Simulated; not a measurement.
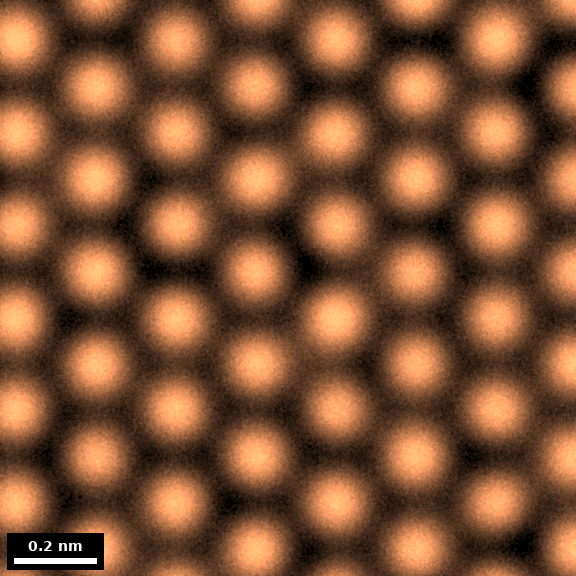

Dark-field STEM-like image of AlP (F-43m, No. 216) along [111]. Simulation: incoherent imaging, intensity Z^1.7 per atom, probe width 1.30 Å, thin sample. The probe carries 15 % of its weight in a tail 2.5 times as wide. The display is stretched by a gamma of 0.8; percentages refer to the linear signal. Shot noise and the speckle of an amorphous layer were added. Structure used: the geometry relaxed with DFT, PAW plane waves, pbe.

Describe what the image shows.

Answer. The columns repeat on a hexagonal net with a repeat of 2.25 Å (plane group p6mm). All columns are alike (P + Al). The shortest distance between visible columns is 2.25 Å in projection. Along the beam the structure repeats every 9.54 Å (by the cell; the image doesn't show it).

Cost: the run behind this (2 atoms in its input) took 12 s on 2 threads of Arm Neoverse V1, with a peak memory of 0.3 GiB. The host was shared, and the program was a development build.
